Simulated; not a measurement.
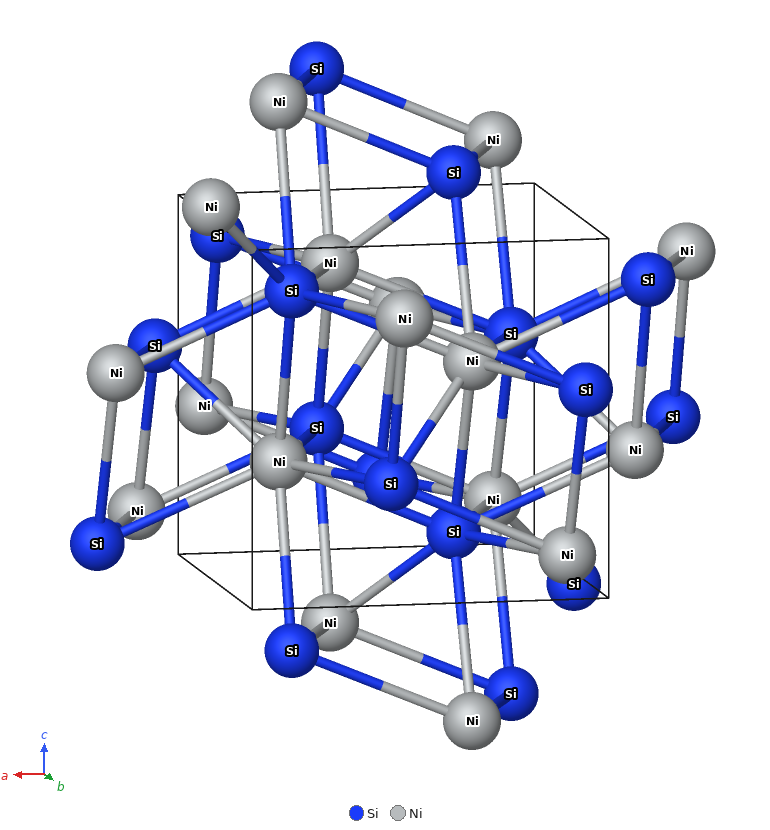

Drawn in the ball-and-stick manner and seen from a general direction. One conventional unit cell is outlined, and atoms on its boundary appear in each equivalent place. Bonded neighbours in the next cells are drawn too.

The composition is SiNi.

To which atoms is each Si bonded?

Answer. Seven Ni.

Describe the environment of the Ni atoms.

Answer. Seven Si.

What extended units do the bonds make?

Answer. The bonds build a three-dimensional framework.

It goes back to a structure as deposited in the Crystallography Open Database. Earlier steps of the study may have refined or changed the cell and positions. A calculation with the program used it as input.

At this level of theory the cell isn't at rest (force components up to 0.7 eV/Å), so its distances can differ from those at equilibrium, the more so the softer the solid.

Run time: a run of the PBEsol single point behind this (8 atoms in its input) took 4.4 s of wall time on 2 threads of Intel Xeon 6975P-C (Granite Rapids), with a peak memory of 0.44 GiB. The host was shared, so the time is rough. The program was a development build.
